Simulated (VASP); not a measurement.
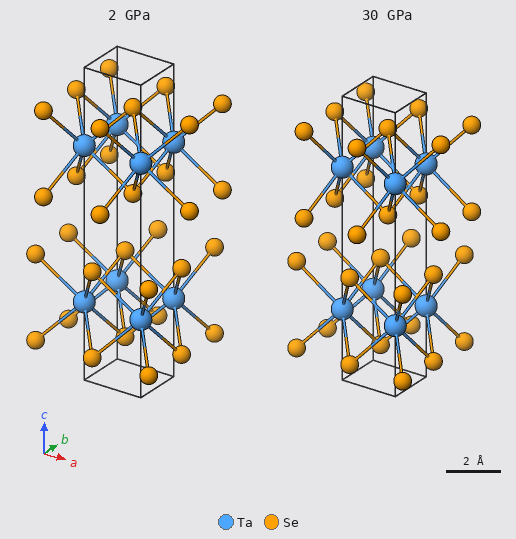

Solid TaSe2 (set up in P6_3/mmc), relaxed (cell and atoms) at several target pressures. The picture shows the first and the last member. The picture is a ball-and-stick view of the cell of the calculation, seen slightly off an axis.

Computed with VASP 6.6.1: PBEsol, VASP PAW PBE potentials, recommended. Settings: plane-wave cutoff 600 eV; k-point mesh 7 × 7 × 2; occupations fermi-dirac; smearing width 0.05 eV; no spin polarisation.

```tsv
pressure (GPa)	volume (Å³/atom)	a (Å)	c (Å)
2	20.206	3.399	12.121
5	19.281	3.362	11.816
10	?	?	?
20	16.999	3.241	11.215
30	16.118	3.185	11.007
```

Fill in the missing row.

A parabola through three neighbouring rows (2, 5, 20) gives, with Lagrange weights, (−0.9259)(20.206) + (1.7778)(19.281) + (0.1481)(16.999) = 18.087 Å³/atom. The calculation gives 18.269 Å³/atom (a = 3.311 Å, c = 11.544 Å). The estimate is 0.182 Å³/atom too low. From the first member to the last: Se–Se 3.352 → 2.820 Å, Ta–Ta 3.399 → 3.185 Å, Se–Ta 2.578 → 2.493 Å.

The whole series:

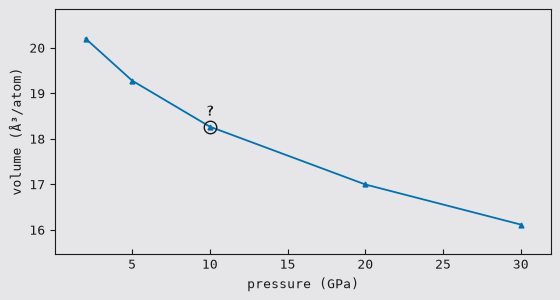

Cost: 5 timed runs behind this (PBEsol cell relaxation; inputs of 6 atoms) took 6 to 8.5 min of wall time each (median 7.2 min), on one MPI rank of Intel Xeon 6975P-C (Granite Rapids). Launch command: `mpirun -np 1 vasp_std > vasp.out`. The hosts were shared with other jobs, which can slow a run.
